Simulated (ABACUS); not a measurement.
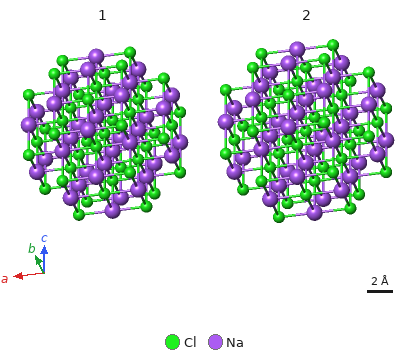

Two geometries of solid NaCl (set up in Fm-3m), drawn at one scale. One is the start of a relaxation, the other its converged end. The picture is a ball-and-stick view of the conventional cell (4 times the calculation's cell), seen from a free direction. Lengths and directions refer to the drawn axes.

These are results of Kohn-Sham DFT of a periodic cell, OLYP, GBRV ultrasoft 1.5 PBE (ABACUS 3.10.1), not measurements. Set-up: plane-wave cutoff 544.2 eV; k-point mesh 6 × 6 × 6; occupations fermi-dirac; smearing width 0.05 eV; basis pw; no spin polarisation.

**Which geometry has the lower energy?**

Structure 2 is the relaxed one. The run lets cell and atoms move. No atom moves by more than 0.005 Å relative to the cell. The drawn cell changes as follows: a = b = c 5.588 → 5.922 Å (+6.0 %); the volume changes by +19.0 %. Among the contacts that change: Cl–Na 2.794 → 2.961 Å. The space group stays Fm-3m (No. 225). After 3 geometry steps the energy has fallen by 0.105 eV per cell of the calculation. All forces vanish by symmetry, so only the cell relaxes. Pressure: 4.57 GPa at the start and 0.09 GPa at the end.

Time and hardware: the OLYP cell relaxation behind this (2 atoms in its input) took 87 s (wall time) on 4 MPI ranks of Intel Xeon Platinum 8259CL (Skylake/Cascade Lake). The host was shared, so the time is rough.
